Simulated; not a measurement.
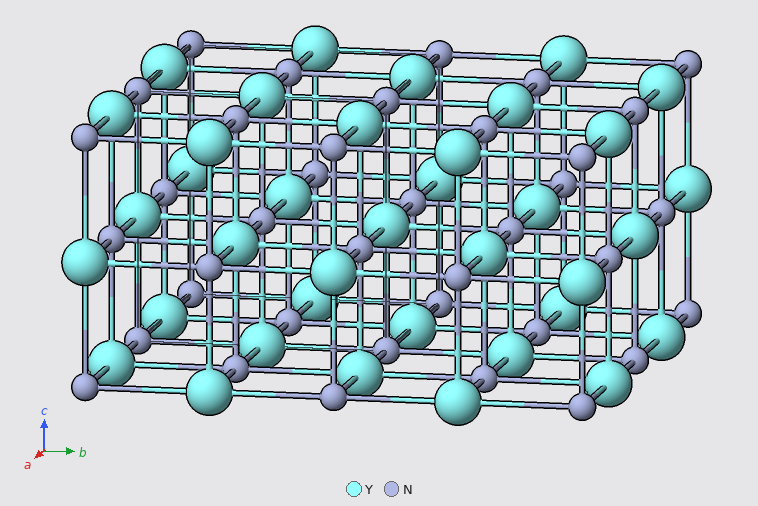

Ball-and-stick drawing of the structure, looking slightly off an axis. A 2×2×1 array of cells is drawn; the conventional unit cell has the solid edges.

YN, space group Fm-3m (No. 225), a = 4.91 Å, b = 4.91 Å, c = 4.91 Å, α = 90.00°, β = 90.00°, γ = 90.00°.

Level of theory and settings: DFT PBE, scalar-relativistic, plane waves, PAW, 420 eV cutoff, k-points about 0.18 Å⁻¹ apart, Gaussian smearing of 0.01 eV, no spin polarisation.

> Is it conducting or gapped at this level?

A semiconductor at this level, with a gap of 0.21 eV.

> Under what pressure is the structure?

The computed pressure is 0.0 GPa, close to zero.

The initial geometry was a structure listed in the Materials Project, with elements exchanged, so it need not be a known form of the compound. Earlier steps of the study may have refined or changed the cell and positions. It went into a calculation with the program.

The run behind this (2 atoms in its input) needed 2.3 s on one thread of AMD EPYC 7R43 (Zen 3), with a peak memory of 0.36 GiB. The host was shared, so the time is rough. The program was a development build.
